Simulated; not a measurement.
System: Cr, space group Im-3m (No. 229).

Starting cell:
```yaml
crystal:
  lattice:
    - [-1.40709, 1.40709, 1.40709]
    - [1.40709, -1.40709, 1.40709]
    - [1.40709, 1.40709, -1.40709]
  atoms:
    - { symbol: Cr, position: [0.00000, 0.00000, 0.00000] }
```

Input of one of the runs behind the figure:
```
crystal:
  lattice:
    - [-1.3928710844, 1.3928710844, 1.3928710844]
    - [1.3928710844, -1.3928710844, 1.3928710844]
    - [1.3928710844, 1.3928710844, -1.3928710844]
  atoms:
    - { symbol: Cr, position: [0.0, 0.0, 0.0] }
basis:
  ecutwfc: 420
kpoints:
  mp_grid: { grid: [20, 20, 20] }
hamiltonian:
  xc: pbesol
scf:
  occupations: { method: gaussian, width: 0.1 }
output:
  forces: true
  stress: true
  eigenvalues: true
  write_density: true
  write_potential: true
  elf: true
  volumetric_format: npy
```

Command:
```bash
dft run input.yaml --threads 1 --pin off --max-ram 2560MiB --backend cpu --events-out ev --progress --plain --runs-dir out
```

Calculation: third-order Birch-Murnaghan fit to density functional energies at scaled volumes of the given relaxed cell, shape and atoms relaxed at each volume (as far as symmetry leaves them free); energies count from the fitted minimum; plane waves with PAW datasets, Γ-centred k mesh. Level: PBEsol, no spin polarisation.

| setting | value |
| --- | --- |
| wave cutoff | 420 eV |
| k mesh | 20×20×20 |
| occupations | Gaussian |
| smearing width | 0.1 eV |

Describe the result: the energy above the minimum and pressure against volume. The volume takes the values 9.806, 10.141, 10.475, 10.809, 11.143, 11.478, 11.812, 12.258 Å³/atom.

A third-order Birch–Murnaghan fit gives V0 = 11.14 Å³/atom, B0 = 282 GPa and B′ = 4.2. The energy above the minimum is 176.3 meV/atom at volume 9.806 Å³/atom and 83.3 meV/atom at 12.258 Å³/atom; the lowest computed point is at volume 11.143 Å³/atom (0.0 meV/atom), and no other minimum shows. The pressure falls from 47.11 GPa at volume 9.806 Å³/atom to −21.94 GPa at 12.258 Å³/atom, and changes sign near 11.14 Å³/atom. The solid is metallic at every point.

```json
{"volume (Å³/atom)": "9.806", "energy above the minimum (meV/atom)": "176.3", "pressure (GPa)": "47.11"}
{"volume (Å³/atom)": "10.141", "energy above the minimum (meV/atom)": "93.6", "pressure (GPa)": "32.47"}
{"volume (Å³/atom)": "10.475", "energy above the minimum (meV/atom)": "39.2", "pressure (GPa)": "19.92"}
{"volume (Å³/atom)": "10.809", "energy above the minimum (meV/atom)": "9.2", "pressure (GPa)": "9.17"}
{"volume (Å³/atom)": "11.143", "energy above the minimum (meV/atom)": "0.0", "pressure (GPa)": "0.00"}
{"volume (Å³/atom)": "11.478", "energy above the minimum (meV/atom)": "8.5", "pressure (GPa)": "-7.84"}
{"volume (Å³/atom)": "11.812", "energy above the minimum (meV/atom)": "32.1", "pressure (GPa)": "-14.53"}
{"volume (Å³/atom)": "12.258", "energy above the minimum (meV/atom)": "83.3", "pressure (GPa)": "-21.94"}
```

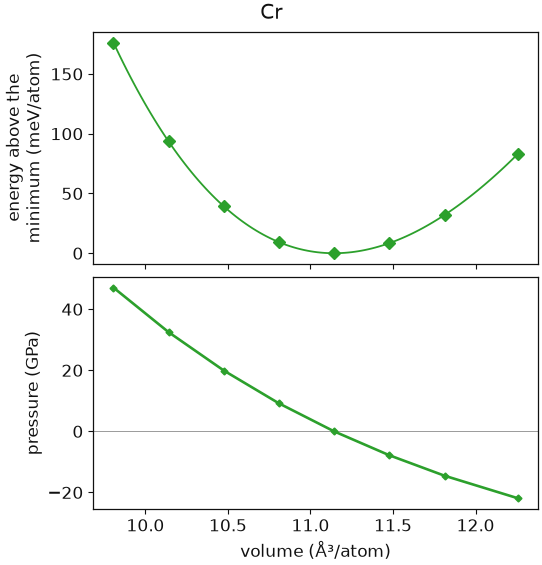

Keep in mind: no spin polarisation, a magnetic state may lie lower.

Timing: 7 of the runs behind this (PBEsol single point) needed 4.7 to 6.7 s of wall time each (median 5.2 s), on one thread of AMD EPYC (Zen 3) or Intel Xeon at 2.5 GHz (Skylake/Cascade Lake). The hosts were shared, so the times are rough. The program was a development build.
